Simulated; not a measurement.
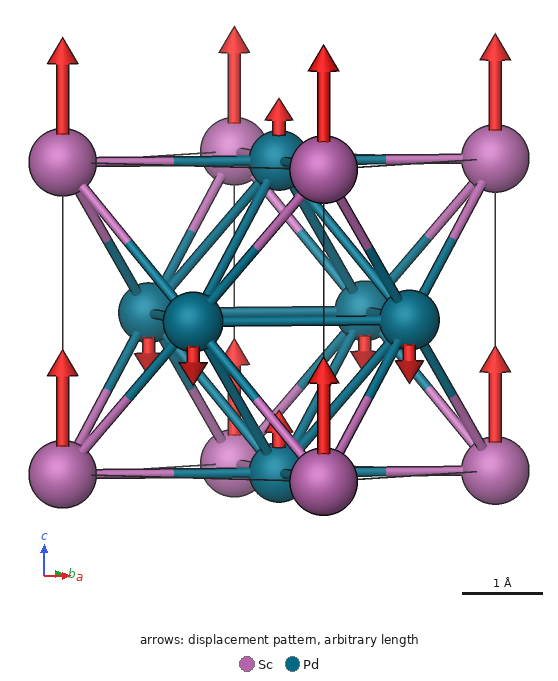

Lattice vibrations of a crystal of ScPd3 at 0.98 times its rest volume, at the zone centre. The optical levels lie at 147 (×3), 174 (×3), 227 (×3) cm⁻¹. One mode is drawn. The red arrows are the displacements of the atoms (eigenvector over the root of the mass), of arbitrary overall length and sign. The picture is a ball-and-stick view of the cell of the calculation, seen from a free direction.

These are results of DFT PBEsol, scalar-relativistic, plane waves, PAW, not measurements. (plane-wave cutoff 420 eV; k-point mesh 10 × 10 × 10; occupations fermi dirac; smearing width 0.15 eV; no spin polarisation)

The frequencies depend somewhat on the k-mesh and the smearing.

To which level does it belong?

Answer. The level at 227 cm⁻¹. This is the T₁u mode (triply degenerate; one member of the set is drawn), the highest optical level, infrared-active by symmetry. All motion is along c; the kinetic energy is shared as Pd 54 %, Sc 46 %. The crystal is a metal, so free carriers screen the infrared response.

The PBEsol phonon run behind this took 4.2 min of wall time on one thread of Arm Neoverse V1, with a peak memory of 1.6 GiB. The command was `dft run input.yaml --threads 1 --pin off --max-ram 3072MiB --backend cpu --events-out ev --progress --plain --runs-dir out`. The host was shared, and the program was a development build.
